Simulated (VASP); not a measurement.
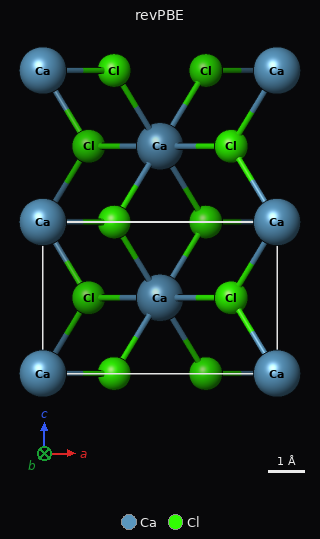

Crystalline CaCl2 (set up in P4_2/mnm), relaxed (cell and atoms) with several functionals. The picture shows the result with revPBE. Style: ball-and-stick. Shown: the cell of the calculation, repeated 1 × 1 × 2 with one cell outlined, along the b axis.

Computed with VASP 6.6.1: VASP PAW PBE potentials, recommended; VASP PAW LDA potentials, recommended (each functional with its own set). (plane-wave cutoff 600 eV; k-point mesh 3 × 3 × 5; occupations fermi-dirac; smearing width 0.05 eV; no spin polarisation)

| functional | volume (Å³/atom) | a (Å) | c (Å) |
| --- | --- | --- | --- |
| revPBE | 30.579 | 6.570 | 4.250 |
| LDA | 26.502 | 6.244 | 4.078 |
| RPBE | 30.966 | 6.599 | 4.266 |
| BLYP | 30.279 | 6.547 | 4.239 |
| AM05 | 28.556 | 6.413 | 4.166 |
| PBEsol | ? | ? | ? |
| r2SCAN | 28.613 | 6.413 | 4.174 |
| PBE | 29.233 | 6.463 | 4.199 |
| PW91 | 29.140 | 6.456 | 4.195 |
| SCAN | 28.396 | 6.392 | 4.171 |

> Fill in the missing row.

With PBEsol the volume falls between LDA (26.502) and SCAN (28.396). The calculation gives 27.851 Å³/atom (a = 6.353 Å, c = 4.140 Å). In order of volume: LDA < PBEsol < SCAN < AM05 < r2SCAN < PW91 < PBE < BLYP < revPBE < RPBE; the spread is 16.8 %.

Cost: 10 timed runs behind this (inputs of 6 atoms) took 3.2 to 24 min of wall time each (median 7.6 min), on one MPI rank of AMD EPYC 7R43 (Zen 3). Among them: PBEsol cell relaxation, 3.2 min; LDA cell relaxation, 6.3 min; revPBE cell relaxation, 8.7 min; r2SCAN cell relaxation, 24 min. This isn't a like-for-like benchmark. The hosts were shared with other jobs, which can slow a run.
